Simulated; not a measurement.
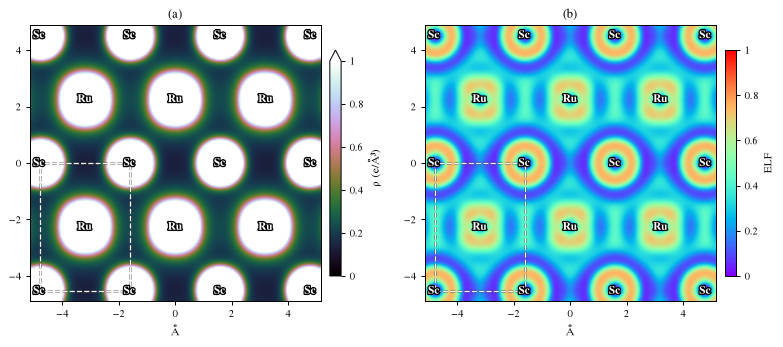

ScRu. (a) valence charge density (pseudo); (b) ELF on the (101) plane of the conventional cell.

Space group Pm-3m; computed without spin polarisation.

All numbers below come from DFT r2SCAN, scalar-relativistic, plane waves, PAW.

Core electrons are frozen (PAW), and the valence fields are smoothed inside the atomic spheres.

Input

```
crystal:
  lattice:
    - [3.203, 0.0, 0.0]
    - [0.0, 3.203, 0.0]
    - [0.0, 0.0, 3.203]
  atoms:
    - { symbol: Sc, position: [0.5, 0.5, 0.5] }
    - { symbol: Ru, position: [0.0, 0.0, 0.0] }
basis:
  ecutwfc: 500
kpoints:
  mp_grid: { grid: [16, 16, 16] }
hamiltonian:
  xc: r2scan
scf:
  occupations: { method: gaussian, width: 0.15 }
output:
  forces: true
  stress: true
  eigenvalues: true
  write_density: true
  write_potential: true
  elf: true
  volumetric_format: npy
```

Launched as:

```sh
dft run input.yaml --threads 1 --pin off --max-ram 1228MiB --backend cpu --events-out ev --progress --plain --runs-dir out
```

Below, planes, directions and counts refer to the conventional cell (a = 3.20 Å, b = 3.20 Å, c = 3.20 Å, α = 90.00°, β = 90.00°, γ = 90.00°).

**What does the map show?**

- The section cuts through Sc and Ru sites.
- Sc–Ru (2.77 Å): ρ is about 0.27 e/Å³ halfway, with its minimum of 0.24 e/Å³ about 1.2 Å from Sc; the ELF is about 0.25 at the midpoint; no localised pair shows between them.
- Between the atoms the lowest density in this plane is 0.13 e/Å³.
- The features right at Sc and Ru lie inside the PAW spheres, where the map follows smoothed inner orbitals and isn't to be read closely.

**Metal or insulator at this level of theory?**

It is gapless in this calculation (a metal or semimetal).

Run time: the r2SCAN single point behind this (2 atoms in its input) needed 13 s (wall time) on one thread (processor not recorded). The program was a development build.
